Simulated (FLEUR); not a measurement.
# BaO: 5 runs along one coordinate

System: BaO (Fm-3m, 2 atoms in the cell).
Method: Kohn-Sham DFT of a periodic cell, LDA, all-electron, no spin polarisation (FLEUR MaX-R8.1 (later development tree)).

The 5 runs differ only in the geometry, by an even scaling of the cell at fixed fractional positions. The structure derives from an entry of the Crystallography Open Database.

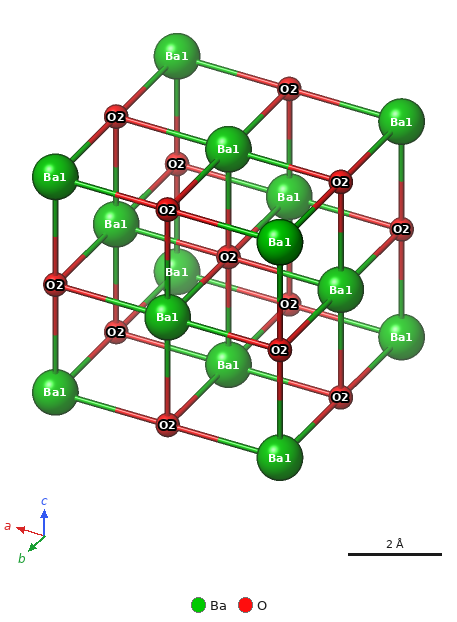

Figure 1. The structure of run 3 (ball-and-stick view of the cell 4 times as large as that of the calculation, set on its symmetry axes, seen at an oblique angle; atoms are numbered from 1 in the order of the input). An atom can appear more than once, as a periodic image.

## Input of run 3
```
<?xml version="1.0" encoding="UTF-8" standalone="no"?>
<fleurInput fleurInputVersion="0.39">
   <comment>
      BaO                                                                                                 
   </comment>
   <calculationSetup>
      <cutoffs Kmax="4.1" Gmax="12.7" GmaxXC="12.7" numbands="0"/>
      <scfLoop itmax="60" minDistance="0.00001" maxIterBroyd="15" imix="Anderson" alpha="0.05" precondParam="0.0" spinf="2.0" sdNocoIR="T"/>
      <coreElectrons ctail="T" frcor="F" kcrel="0" coretail_lmax="0"/>
      <xcFunctional name="vwn" relativisticCorrections="F"/>
      <magnetism jspins="1"/>
      <soc l_soc="F" theta="0.0" phi="0.0" spav="F"/>
      <expertModes spex="0" secvar="F"/>
      <geometryOptimization l_f="F" forcealpha="1.0" forcemix="BFGS" epsdisp="0.00001" epsforce="0.00001"/>
      <ldaU l_linMix="F" mixParam="0.05" spinf="1.0"/>
   </calculationSetup>
   <cell>
      <bzIntegration valenceElectrons="26.0" mode="hist" fermiSmearingEnergy="0.00183747">
         <kPointListSelection listName="default-1"/>
         <!-- k-points included here -->
         <xi:include xmlns:xi="http://www.w3.org/2001/XInclude" href="kpts.xml"> </xi:include>
      </bzIntegration>
      <!-- symmetry operations included here -->
      <xi:include xmlns:xi="http://www.w3.org/2001/XInclude" href="sym.xml"> </xi:include>
      <bulkLattice scale="1.0000000000">
         <bravaisMatrix>
            <row-1>    0.0000000000000000     5.1967468426499996     5.1967468426499996</row-1>
            <row-2>    5.1967468426499996     0.0000000000000000     5.1967468426499996</row-2>
            <row-3>    5.1967468426499996     5.1967468426499996     0.0000000000000000</row-3>
         </bravaisMatrix>
      </bulkLattice>
   </cell>
   <atomSpecies>
      <species name="Barium (Ba)" element="Ba" atomicNumber="56">
         <mtSphere radius="2.58" gridPoints="879" logIncrement="0.015"/>
         <atomicCutoffs lmax="10" lnonsphr="10"/>
         <electronConfig flipSpins="F">
            <coreConfig>(1s1/2) (2s1/2) (2p1/2) (2p3/2) (3s1/2) (3p1/2) (3p3/2) (4s1/2) (3d3/2) (3d5/2) (4p1/2) (4p3/2)</coreConfig>
            <valenceConfig>(5s1/2) (4d3/2) (4d5/2) (5p1/2) (5p3/2) (6s1/2)</valenceConfig>
         </electronConfig>
         <energyParameters s="6" p="5" d="4" f="4"/>
         <lo type="SCLO" l="0" n="5" eDeriv="0"/>
         <lo type="HELO" l="1" n="6" eDeriv="0"/>
         <lo type="HELO" l="1" n="6" eDeriv="1"/>
         <lo type="HELO" l="2" n="5" eDeriv="0"/>
         <lo type="HELO" l="2" n="5" eDeriv="1"/>
         <lo type="SCLO" l="3" n="4" eDeriv="2"/>
      </species>
      <species name="Oxygen (O)" element="O" atomicNumber="8">
         <mtSphere radius="2.09" gridPoints="715" logIncrement="0.015"/>
         <atomicCutoffs lmax="9" lnonsphr="9"/>
         <electronConfig flipSpins="F">
            <coreConfig>(1s1/2)</coreConfig>
            <valenceConfig>(2s1/2) (2p1/2) (2p3/2)</valenceConfig>
            <stateOccupation state="(2p1/2)" spinUp="0.666667" spinDown="0.666667"/>
            <stateOccupation state="(2p3/2)" spinUp="1.333333" spinDown="1.333333"/>
         </electronConfig>
         <energyParameters s="2" p="2" d="3" f="4"/>
         <lo type="SCLO" l="0" n="2" eDeriv="2"/>
         <lo type="SCLO" l="1" n="2" eDeriv="2"/>
         <lo type="SCLO" l="2" n="3" eDeriv="2"/>
      </species>
   </atomSpecies>
   <atomGroups>
      <atomGroup species="Barium (Ba)">
         <relPos label="                   1">.0000000000 .0000000000 .0000000000</relPos>
         <force calculate="T" relaxXYZ="TTT"/>
      </atomGroup>
      <atomGroup species="Oxygen (O)">
         <relPos label="                   2">1.000/2.000 1.000/2.000 1.000/2.000</relPos>
         <force calculate="T" relaxXYZ="TTT"/>
      </atomGroup>
   </atomGroups>
   <output dos="F" band="F" slice="F">
      <checks vchk="F" cdinf="F"/>
      <bandDOS minEnergy="-.5*Htr" maxEnergy="0.5*Htr" sigma="0.015" storeEVData="T"/>
      <vacuumDOS vacdos="F" integ="F" star="F" nstars="0" locx1="0.0" locy1="0.0" locx2="0.0" locy2="0.0" nstm="0" tworkf="0.0"/>
      <unfoldingBand unfoldBand="F" supercellX="1" supercellY="1" supercellZ="1"/>
      <plotting iplot="0" polar="F">
         <plot TwoD="T" vec1="  1.0  0.0  0.0" vec2="  0.0  1.0  0.0" vec3="  0.0  0.0  1.0" zero="  0.0  0.0  0.0" file="plot"/>
      </plotting>
      <chargeDensitySlicing numkpt="0" minEigenval="0.0" maxEigenval="0.0" nnne="0" pallst="F"/>
      <specialOutput eonly="F"/>
      <moessbauerParams electricFieldGradient="T" isomerShift="T" coreHyperfine="T" valenceHyperfine="T"/>
      <magneticCircularDichroism mcd="F" energyLo="-10.0" energyUp="0.0"/>
   </output>
  <!-- We include the file relax.xml here to enable relaxations (see documentation) -->
  <xi:include xmlns:xi="http://www.w3.org/2001/XInclude" href="relax.xml"> <xi:fallback/> </xi:include>
</fleurInput>
```

Command:
```bash
inpgen -f crystal.txt -profile fastHighL; fleur_MPI
```

Lattice vectors (Å) and fractional positions of run 3:
```
   0.000000    2.750000    2.750000
   2.750000    0.000000    2.750000
   2.750000    2.750000    0.000000
Ba  0.000000  0.000000  0.000000
O   0.500000  0.500000  0.500000
```

Run 4 has the same physical settings and fractional positions; its lattice vectors (Å) are:
```
   0.000000    2.786188    2.786188
   2.786188    0.000000    2.786188
   2.786188    2.786188    0.000000
```

## Results, with one run withheld

| run | volume per atom (Å³) | free energy per atom, from the lowest run given (meV) | gap on the mesh (eV) |
| --- | --- | --- | --- |
| 1 | 19.549 | 3.45 | 1.57 |
| 2 | 19.965 | 0.00 | 1.67 |
| 3 | 20.797 | 6.84 | 1.83 |
| 4 | 21.629 | ? | ? |
| 5 | 22.045 | 44.42 | 2.03 |

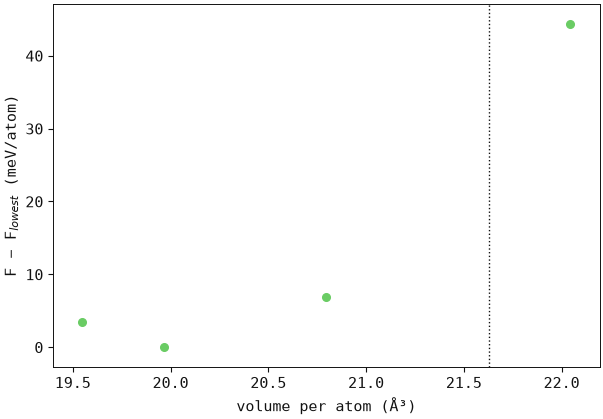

Figure 2. Free energy per atom of the runs given; the dotted line marks run 4.

Estimate the energy of run 4 from the others.

A quadratic polynomial in V^(−2/3) (the Birch–Murnaghan form), fitted to the 4 runs given, misses them by at most 0.06 meV per atom. With x = V^(−2/3) − 0.13328 Å⁻², it reads F = 3.1024 − 2852.2 x + 6.4649e+05 x² (meV per atom). At run 4 it gives 28.70 meV per atom, and the run itself gives 28.80. The fit has its minimum at 20.052 Å³ per atom, where V d²F/dV² gives 84.3 GPa: the bulk modulus at this level, since symmetry fixes the shape and the positions. The gap on the mesh goes, without turning, from 1.57 eV in run 1 to 2.03 eV in run 5; run 4 has 1.97 eV. These are gaps of this functional on this mesh, which can miss the band edges; they aren't the measured gap.

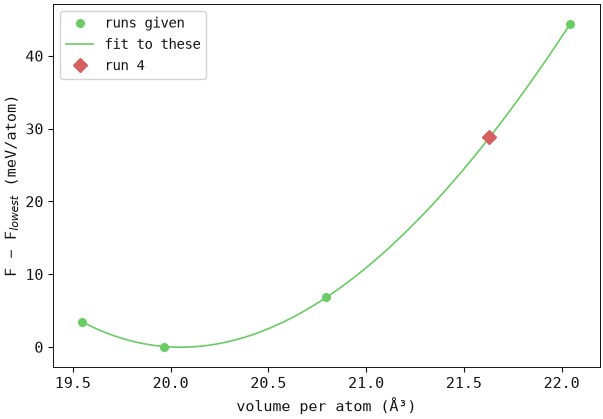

Figure 3. The fit and the withheld run.

## Output (run 4)
```
Welcome to FLEUR        (www.flapw.de)
      MaX-Release 8.1          (www.max-centre.eu)

 ========== k-point set info ==========
 Selected k-point list: default-1
 k-point list type: mesh
 8 x 8 x 8
 Number of k points: 29

 ------------Calculation Setup---------------------------
 Number of MPI-tasks      :            1
 Number of PE/node        :            1
 Number of OMP-threads    :            1
 Most efficient MPI parallelization for:
           1          29
 Additional eigenvalue parallelization possible
 Number of basis functions:          431
 Approximate size of matrices (H+S) per k-point:         0.003 GB
 --------------------------------------------------------

 Iteration:     1   Distance:      19.79073112 me/bohr^3

 Iteration:     2   Distance:      16.12853252 me/bohr^3

 Iteration:     3   Distance:       5.63929105 me/bohr^3

 Iteration:     4   Distance:       9.74361638 me/bohr^3

 Iteration:     5   Distance:       1.74135390 me/bohr^3

 Iteration:     6   Distance:       0.83761809 me/bohr^3

 Iteration:     7   Distance:       0.13474806 me/bohr^3

 Iteration:     8   Distance:       0.23604972 me/bohr^3

 Iteration:     9   Distance:       0.02097581 me/bohr^3

 Iteration:    10   Distance:       0.02574847 me/bohr^3

 Iteration:    11   Distance:       0.00789353 me/bohr^3

 Iteration:    12   Distance:       0.00208464 me/bohr^3

 Iteration:    13   Distance:       0.00214700 me/bohr^3

 Iteration:    14   Distance:       0.00012567 me/bohr^3

 Iteration:    15   Distance:       0.00002754 me/bohr^3

 Iteration:    16   Distance:       0.00002109 me/bohr^3

 Iteration:    17   Distance:       0.00000607 me/bohr^3

 ********************************************************************
 Run finished successfully
 Stop message:
   all done
 ********************************************************************
```

Cost: 5 timed runs behind this (LDA equation of state; inputs of 2 atoms) took 29 to 37 s of wall time each (median 30 s), on one thread of Intel Xeon Platinum 8259CL (Skylake/Cascade Lake). The hosts were shared with other jobs.
